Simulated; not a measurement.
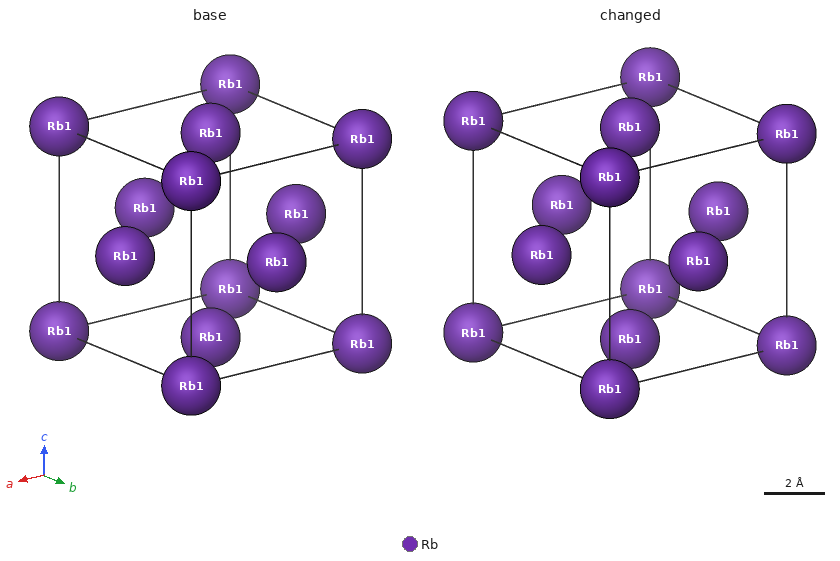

Left: a symmetric starting cell of Rb. Right: the same structure after one change, at the same scale. The picture is a spheres-only view of the conventional cell (4 times the calculation's cell), seen from a free direction. Lengths and directions refer to the drawn axes.

These are results of DFT PBEsol, scalar-relativistic, plane waves, PAW, not measurements. Set-up: plane-wave cutoff 420 eV; k-point mesh 10 × 10 × 10; occupations gaussian; smearing width 0.1 eV; no spin polarisation.

What distinguishes the right structure from the left one?

All lengths are scaled by +3.4 % (volume +10.7 %), the atoms keeping their fractional coordinates. No relaxation follows. The starting cell wasn't computed here and needn't be at equilibrium, so the pressure needn't be due to the change alone.

What does the change do?

Some distances before and after: Rb–Rb 5.148 → 5.325 Å. The space group stays Fm-3m (No. 225). The pressure is −0.4 GPa (not all of it need come from the change, since the unchanged cell can be under pressure at this level too). All forces vanish by symmetry.

Run time: the PBEsol single point behind this needed 6.4 s of wall time on one thread (processor not recorded). Launch command: `dft run input.yaml --threads 1 --pin off --max-ram 1331MiB --backend cpu --events-out ev --progress --plain --runs-dir out`. The program was a development build.
